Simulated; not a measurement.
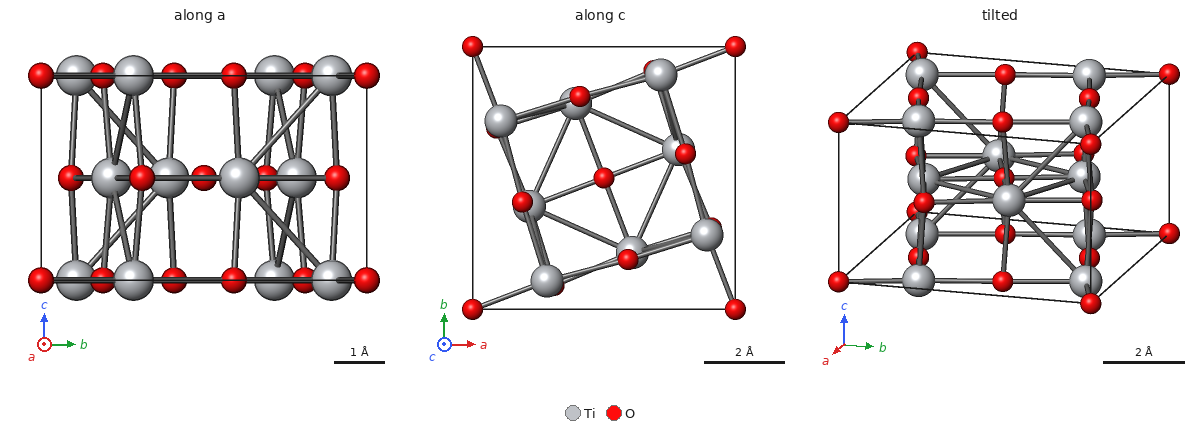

Drawn in the ball-and-stick manner and seen along the a axis, along the c axis and slightly off an axis. The conventional unit cell is outlined; an atom on or near a face, edge or corner is repeated at each equivalent position. Cell: a = 6.596 Å, b = 6.596 Å, c = 4.143 Å, α = 90.00°, β = 90.00°, γ = 90.00°.

Chemical formula Ti4O5. The lattice is body-centred tetragonal and the space group I4/m (No. 87). It has 18 atoms to the cell (8 Ti, 10 O). Ti is coordinated by six O and four Ti (about 2.0 to 2.1 Å to O, 2.8 Å to Ti). O takes two kinds of site: 8h with five Ti in a distorted square pyramidal arrangement at about 2.1 Å; 2a with four Ti in a square planar arrangement at about 2.0 Å. Some metal-metal contacts may not be counted. The bonds build a three-dimensional framework.

Its origin is a structure listed in the Materials Project. What is shown is the relaxed result from the program, DFT r2SCAN, scalar-relativistic, plane waves, PAW.
